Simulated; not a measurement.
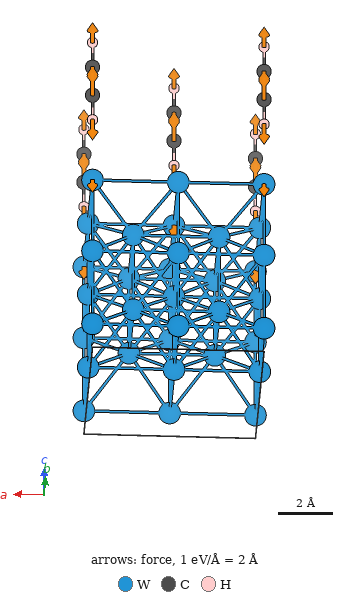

Starting geometry of a slab of composition HW5C (cut from the Im-3m phase) with the computed forces as orange arrows. Style: ball-and-stick. Shown: the cell of the calculation, outlined in the plane, without the vacuum (origin shifted), from a free direction.

Case: 2 C2H2 a cell, upright, over a top W site. The slab is the (1 0 0) face of W with C2H2 on it. 8 atoms are held fixed.

Computed with an electronic-structure code, DFT PBE, scalar-relativistic, plane waves, PAW.

Input
```yaml
crystal:
  lattice:
    - [6.3671172898, 0.0, 0.0]
    - [0.0, 6.3671172898, 0.0]
    - [0.0, 0.0, 27.6892172898]
  atoms:
    - { symbol: W, position: [0.25, 0.75, 0.2889211319] }
    - { symbol: W, position: [0.25, 0.25, 0.2889211319] }
    - { symbol: W, position: [0.75, 0.75, 0.2889211319] }
    - { symbol: W, position: [0.75, 0.25, 0.2889211319] }
    - { symbol: W, position: [0.5, 0.5, 0.3464084673] }
    - { symbol: W, position: [0.5, 0.0, 0.3464084673] }
    - { symbol: W, position: [0.0, 0.5, 0.3464084673] }
    - { symbol: W, position: [0.0, 0.0, 0.3464084673] }
    - { symbol: W, position: [0.75, 0.25, 0.4023121261] }
    - { symbol: W, position: [0.75, 0.75, 0.4023121261] }
    - { symbol: W, position: [0.25, 0.25, 0.4023121261] }
    - { symbol: W, position: [0.25, 0.75, 0.4023121261] }
    - { symbol: W, position: [0.0, 0.0, 0.4622942152] }
    - { symbol: W, position: [0.0, 0.5, 0.4622942152] }
    - { symbol: W, position: [0.5, 0.0, 0.4622942152] }
    - { symbol: W, position: [0.5, 0.5, 0.4622942152] }
    - { symbol: W, position: [0.25, 0.75, 0.5122984366] }
    - { symbol: W, position: [0.25, 0.25, 0.5122984366] }
    - { symbol: W, position: [0.75, 0.75, 0.5122984366] }
    - { symbol: W, position: [0.75, 0.25, 0.5122984366] }
    - { symbol: C, position: [0.75, 0.25, 0.6875904988] }
    - { symbol: C, position: [0.75, 0.25, 0.6440609188] }
    - { symbol: H, position: [0.75, 0.25, 0.7258147646] }
    - { symbol: H, position: [0.75, 0.25, 0.605836653] }
    - { symbol: C, position: [1.25, 0.75, 0.6875904988] }
    - { symbol: C, position: [1.25, 0.75, 0.6440609188] }
    - { symbol: H, position: [1.25, 0.75, 0.7258147646] }
    - { symbol: H, position: [1.25, 0.75, 0.605836653] }
basis:
  ecutwfc: 420
kpoints:
  mp_grid: { grid: [3, 3, 1] }
hamiltonian:
  xc: pbe
scf:
  occupations: { method: gaussian, width: 0.1 }
output:
  forces: true
  eigenvalues: true
  write_density: true
  write_potential: true
  elf: true
  volumetric_format: npy
relax:
  adjacent_minimum: "off"
  f_tol: 0.04
  max_steps: 100
  constraints: [{ sites: [0, 1, 2, 3, 4, 5, 6, 7] }]
efield:
  axis: 3
  dipole_correction: true
  ramp_width: 0.04
```

Launched with:
```bash
dft run input.yaml --threads 4 --pin off --max-ram 10240MiB --backend cpu --events-out ev --progress --plain --runs-dir out
```

**What follows when this structure is relaxed?**

It isn't relaxed: the largest force vector, on C atoms, is 0.63 eV/Å. The final displacements have little in common with the starting forces (cosine between the two patterns 0.12). The largest moves, 1.60 Å, are those of C21, C22, H23, C25, C26 and H27. H23 goes along the normal (+c). Largest moves by element: H 1.60 Å, C 1.59 Å. W stays in place. The cell stays as it was. Some distances before and after: C21–H23 1.058 → 1.069 Å. The energy falls by 0.213 eV per cell of the calculation in 10 geometry steps. The largest force component left free by the constraints goes from 0.63 to 0.0035 eV/Å.

Limits of the set-up: the periodic images lie only 6.4 Å apart, so the values are limited by the cell's size.

Cost: the PBE relaxation behind this (28 atoms in its input) took 4.1 min (wall time) on 4 threads of Arm Neoverse V2, with a peak memory of 2.6 GiB. The host was shared, and the program was a development build.
